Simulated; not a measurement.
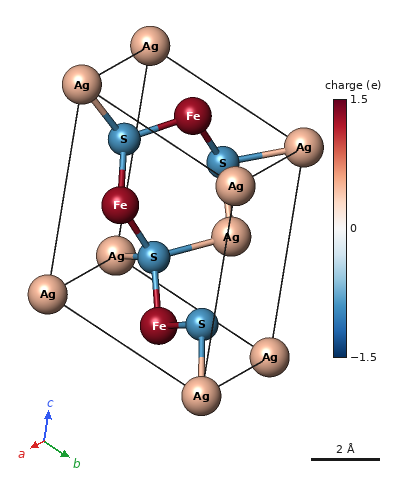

Crystal structure, ball-and-stick style, seen slightly off an axis. The edges of the cell (the run's own, in a reduced setting) are marked. The atoms of this FeAgS2 cell are coloured by their Bader charge.

Electronic-structure method: DFT, PAW plane waves, r2SCAN+U. Parameters: a cutoff energy of 500 eV, k-points about 0.32 Å⁻¹ apart, Fermi-Dirac smearing of 0.1 eV, U = 5.72 eV and J = 0.46 eV on Fe d, collinear spins. The state is antiferromagnetic.

Q: Summarise the charge transfer.

A: Most positive: Fe; most negative: S. Charges: about Fe +1.3 e; Ag +0.5 e; S -0.9 e.

About the cell: it is a structure as deposited in the Crystallography Open Database, scaled to 96.9 % of the listed volume, and it is unrelaxed. An electronic-structure calculation with the program was run on it.

At this level of theory the cell isn't at rest (compressed, at 6 GPa), so its distances can differ from those at equilibrium, the more so the softer the solid, and its magnetic state may change on relaxation.

Timing: the run behind this (8 atoms in its input) took 5.8 min (wall time) on one thread (processor not recorded). The program was a development build.
